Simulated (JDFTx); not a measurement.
# Energy of SrO along an even scaling of the cell

System: SrO (Fm-3m, 2 atoms in the cell).
Method: Kohn-Sham DFT of a periodic cell, RPBE, PseudoDojo-SR-PBE-0.5-standard, no spin polarisation (JDFTx 1.7.0 (patched build)).

The 7 runs differ only in the geometry, by an even scaling of the cell at fixed fractional positions. The structure derives from an entry of the Crystallography Open Database.

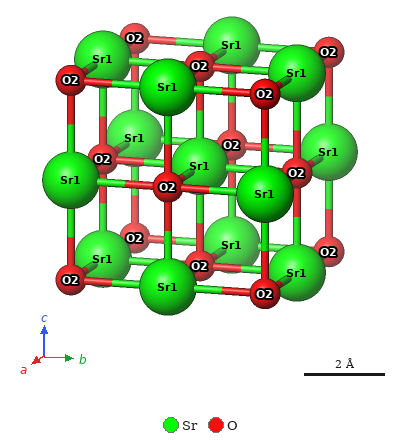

Figure 1. The structure of run 4 (ball-and-stick view of the cell 4 times as large as that of the calculation, set on its symmetry axes, seen slightly off an axis; atoms are numbered from 1 in the order of the input).

**Input of run 4**
```
lattice \
    0.0000000000     2.5663000000     2.5663000000 \
    2.5663000000     0.0000000000     2.5663000000 \
    2.5663000000     2.5663000000     0.0000000000
latt-scale 1.889726124626 1.889726124626 1.889726124626
coords-type Lattice
ion Sr     0.5000000000     0.5000000000     0.5000000000 1
ion O      0.0000000000     0.0000000000     0.0000000000 1

ion-species pseudo/Sr.upf
ion-species pseudo/O.upf
elec-cutoff 42 336
elec-ex-corr gga-x-rpbe gga-c-pbe
kpoint-folding 9 9 9
elec-smearing Fermi 0.0018374661
elec-n-bands 14
electronic-SCF nIterations 100 energyDiffThreshold 1e-09
electronic-minimize nIterations 30 energyDiffThreshold 1e-7
forces-output-coords Cartesian

dump-name run.$VAR
dump End Ecomponents EigStats BandEigs Kpoints Forces Stress
```

Command:
```bash
jdftx -c 1 -i SrO.in -o SrO.out
```

Run 5 differs from it as follows:
```diff
-    0.0000000000     2.5663000000     2.5663000000 \
-    2.5663000000     0.0000000000     2.5663000000 \
-    2.5663000000     2.5663000000     0.0000000000
+    0.0000000000     2.5832958595     2.5832958595 \
+    2.5832958595     0.0000000000     2.5832958595 \
+    2.5832958595     2.5832958595     0.0000000000
```

**Results, with one run withheld**

```csv
run,volume per atom (Å³),"free energy per atom, from the lowest run given (meV)",pressure (GPa),gap on the mesh (eV)
1,15.887,79.69,13.15,3.48
2,16.225,54.74,10.49,3.50
3,16.563,35.17,8.10,3.51
4,16.901,20.34,5.95,3.51
5,17.239,?,?,?
6,17.577,3.15,2.27,3.53
7,17.915,0.00,0.70,3.53
```

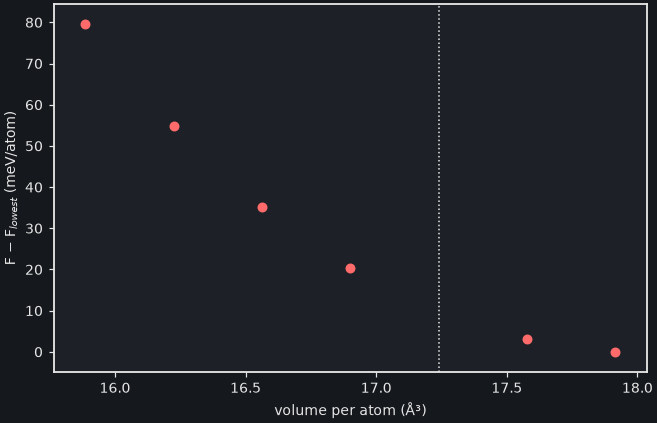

Figure 2. Free energy per atom of the runs given; the dotted line marks run 5.

Estimate the energy of run 5 from the others.

A cubic polynomial in V^(−2/3) (the Birch–Murnaghan form), fitted to the 6 runs given, misses them by at most 0.02 meV per atom. With x = V^(−2/3) − 0.15233 Å⁻², it reads F = 23.484 + 6684.2 x + 4.7417e+05 x² + 8.868e+05 x³ (meV per atom). At run 5 it gives 9.81 meV per atom, and the run itself gives 9.81. The slope of the fit gives a pressure −dF/dV of 4.04 GPa there, and the run prints 4.01 GPa. The fit has no minimum inside this range. The gap on the mesh goes, without turning, from 3.48 eV in run 1 to 3.53 eV in run 7; run 5 has 3.52 eV. These are gaps of this functional on this mesh, which can miss the band edges; they aren't the measured gap.

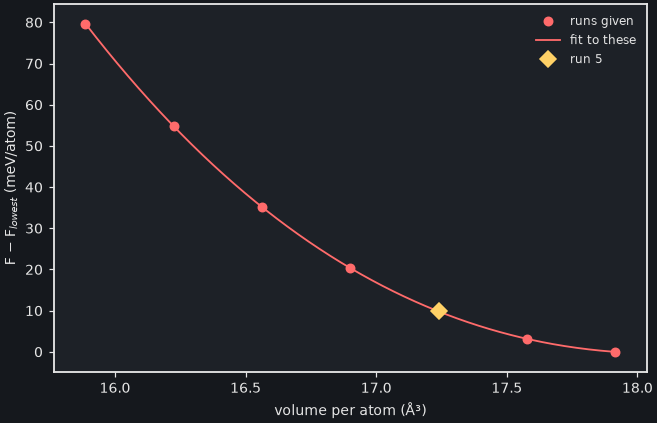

Figure 3. The fit and the withheld run.

**Some lines of the output (run 5)**
```
[...]
unit cell volume = 232.675
     Etot =      -47.0925738279450172
        F =      -47.0925738279450172
	HOMO-LUMO gap: +0.129405
	Optical gap  : +0.132951 at state 23 ( [ +0.000000 +0.444444 +0.444444 ] spin 0 )
```

Timing: 7 timed runs behind this (RPBE equation of state; inputs of 2 atoms) needed 46 to 83 s of wall time each (median 78 s), on one thread of Intel Xeon Platinum 8488C (Sapphire Rapids). The hosts were shared with other jobs, which can slow a run.
